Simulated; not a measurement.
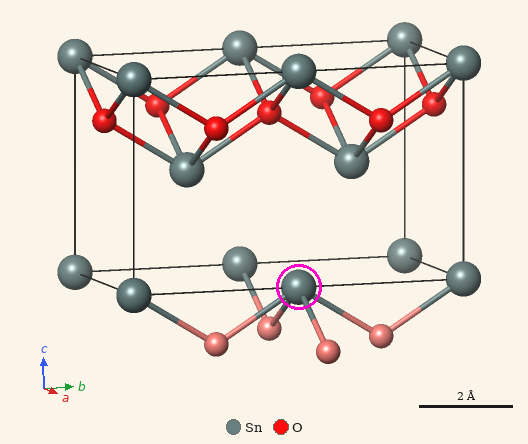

An orthographic ball-and-stick view of the structure, slightly off an axis. The edges of the unit cell are marked. The neighbours of the ringed atom that lie outside the box are added in fainter colours.

What is the chemical formula?

Answer. SnO. The cell holds 4 Sn, 4 O, counting shared atoms by their share.

Identify the circled atom and its coordination.

Answer. It is a tin atom, bonded to four O at about 2.2 Å.

What lies around O?

Answer. Each O has four Sn in a distorted tetrahedral arrangement at about 2.2 Å.

How do the bonded atoms link up through the crystal?

Answer. The contacts within bonding distance build SnO layers parallel to (001).

It derives from a structure listed in the Materials Project. What is shown is the relaxed result from DFT, PBEsol, plane waves, PAW.

The PBEsol relaxation behind this (8 atoms in its input) took 38 s of wall time on 2 threads of Arm Neoverse V2, with a peak memory of 0.41 GiB. The host was shared, and the program was a development build.
